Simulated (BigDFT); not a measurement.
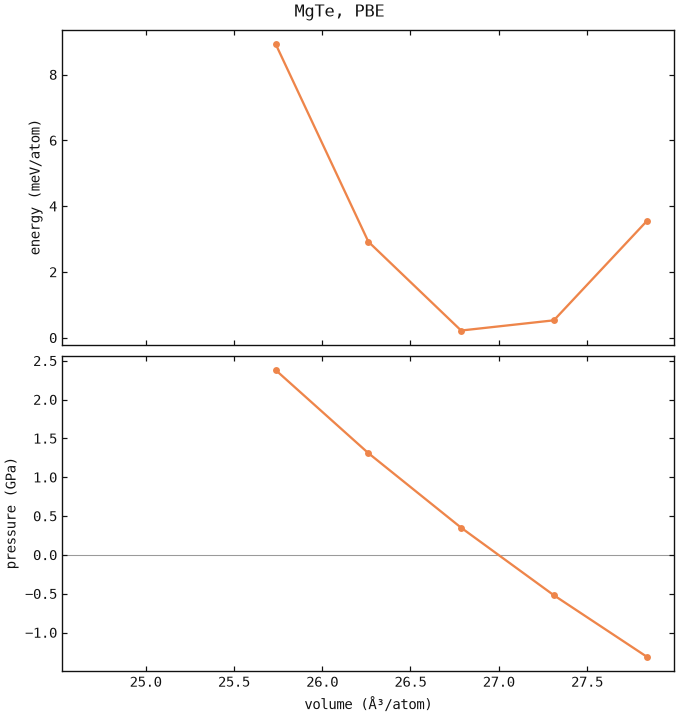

The picture above shows the energy and pressure against volume for MgTe, space group Fm-3m (No. 225).

Cell as given: a = 4.204 Å, b = 4.204 Å, c = 5.945 Å, α = 90.00°, β = 90.00°, γ = 90.00°; 4 atoms.

Calculation (BigDFT 1.9.6): DFT in wavelets with pseudopotentials, no spin polarisation; energies at scaled volumes of the given cell, shape and fractions fixed, counted from the fit's minimum, third-order Birch-Murnaghan fit. Level: PBE.

```csv
setting,value
k mesh,5×5×4
occupations,fixed
potentials,GTH PBE
program settings,"supercell 0,0,1,m1,1,0,m1,m1,1, grid points 16,16,24"
```

The points at volume 24.69 Å³/atom and 25.21 Å³/atom are left out of the plot. What values does the calculation give there?

```json
{"volume (Å³/atom)": "24.69", "energy (meV/atom)": "32.38", "pressure (GPa)": "4.86"}
{"volume (Å³/atom)": "25.21", "energy (meV/atom)": "18.62", "pressure (GPa)": "3.56"}
```

The PBE equation of state behind this took 25 min of wall time on one thread of Intel Xeon Platinum 8259CL (Skylake/Cascade Lake). The command was `OMP_NUM_THREADS=1 bigdft`. The host was shared with other jobs.
